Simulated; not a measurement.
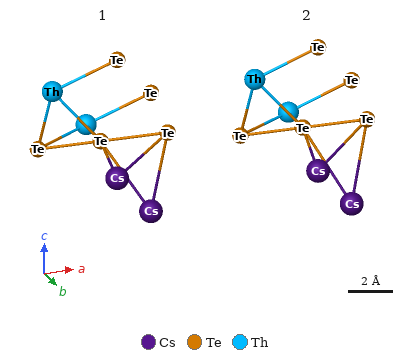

Two geometries of crystalline CsTh$_{2}$Te$_{6}$ (built on the CsTh2Te6-type type) (coarse preliminary run), drawn at one scale. One is the start of a relaxation, the other its converged end. The picture is a ball-and-stick view of the atoms within 4.2 Å of the atom that moves most (axes of the conventional cell (2 times the calculation's cell)), seen from a free direction. Lengths and directions refer to the drawn axes.

Level of theory: DFT PBE, scalar-relativistic, plane waves, PAW. Set-up: plane-wave cutoff 420 eV; k-point mesh 4 × 4 × 4; occupations gaussian; smearing width 0.05 eV; no spin polarisation; cell relaxed at fixed volume; force threshold 0.04 eV/Å; at most 40 steps.

Which of the two is the end point?

Structure 2 is the relaxed one. The largest moves relative to the cell, 0.20 Å, are those of Te atoms. By element the largest moves are Te 0.20 Å, Th 0.09 Å, Cs 0.01 Å. The drawn cell changes at constant volume: a 6.404 → 6.251 Å (−2.4 %), b 4.600 → 4.575 Å (−0.5 %), c 26.223 → 27.011 Å (+3.0 %). Near-neighbour distances that change, for instance: Cs–Te 4.037 → 4.221 Å, Te–Te 3.312 → 3.170 Å, Te–Th 3.406 → 3.342 Å, Te–Th 3.327 → 3.281 Å. Among the angles between lasting bonds that change: Cs–Te–Th 168.1° → 164.0°, Cs–Te–Cs 69.4° → 65.6°, Cs–Te–Te 65.8° → 67.9°. The space group stays Amm2 (No. 38). Over 3 accepted moves (4 points after the start) the energy falls by 21.5 meV per atom. The largest force component goes from 0.33 to 0.013 eV/Å. The pressure goes from −3.33 to −1.81 GPa. At 1 point the geometry stayed and the basis and grid were re-selected for the new cell (energy shift of less than 0.05 meV per atom at most each time).

Timing: the PBE fixed-volume relaxation behind this (9 atoms in its input) took 46 s of wall time on 8 threads (processor not recorded). The command was `dft run input.yaml --threads 8 --pin off --max-ram 12288MiB --backend cpu --events-out ev --progress --plain --runs-dir out`. The program was a development build.
